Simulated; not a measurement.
System: BeSiP₂, space group I-42d (No. 122).

Structure:
```xyz
8
Lattice="-2.5580 2.5580 5.1012 2.5580 -2.5580 5.1012 2.5580 2.5580 -5.1012" Properties=species:S:1:pos:R:3 pbc="T T T"
Be    0.0000    0.0000    0.0000
Be    0.0000    2.5580    2.5506
Si    0.0000    0.0000    5.1012
Si    2.5580    0.0000    2.5506
P     3.8370    1.2105   -1.2753
P     1.2105    1.2790    1.2753
P     1.3475    1.2790    6.3765
P    -1.2790    1.3475    3.8259
```

Method: Born effective charges by linear response at the zone centre, in units of the proton charge, Cartesian axes of the given cell; DFT, r2SCAN, plane waves, PAW. Level: r2SCAN, no spin polarisation.

```tsv
setting	value
periodic directions	3
potentials	PAW
wave cutoff	500 eV
k mesh	6×6×6
```

What does the calculation give for the mean Born effective charge of each atom? The cases: Be 1; Be 2; Si 1; Si 2; P 1; P 2; P 3; P 4.

Si 1 and Si 2 share the largest size, 2.01 e, and the charges add up to 0.00 e. Si 1 and Si 2 are equally anisotropic; for Si 1: its diagonal components run from 1.94 to 2.16 e.

| atom | mean Born effective charge (e) | Born charge xx (e) | Born charge zz (e) |
| --- | --- | --- | --- |
| Be 1 | 1.10 | 1.122 | 1.043 |
| Be 2 | 1.10 | 1.122 | 1.043 |
| Si 1 | 2.01 | 1.944 | 2.156 |
| Si 2 | 2.01 | 1.944 | 2.156 |
| P 1 | −1.56 | −1.615 | −1.600 |
| P 2 | −1.56 | −1.452 | −1.600 |
| P 3 | −1.56 | −1.452 | −1.600 |
| P 4 | −1.56 | −1.615 | −1.600 |

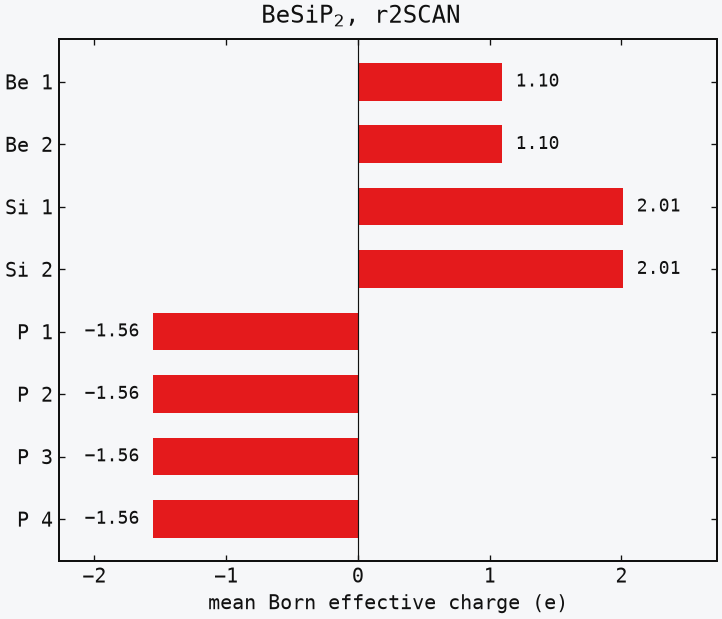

The run behind this (8 atoms in its input) took 2.9 min (wall time) on 4 threads of Arm Neoverse V1, with a peak memory of 3.4 GiB. The command was `dft run input.yaml --threads 4 --pin off --max-ram 5529MiB --backend cpu --events-out ev --progress --plain --runs-dir out`. The host was shared, so the time is rough. The program was a development build.
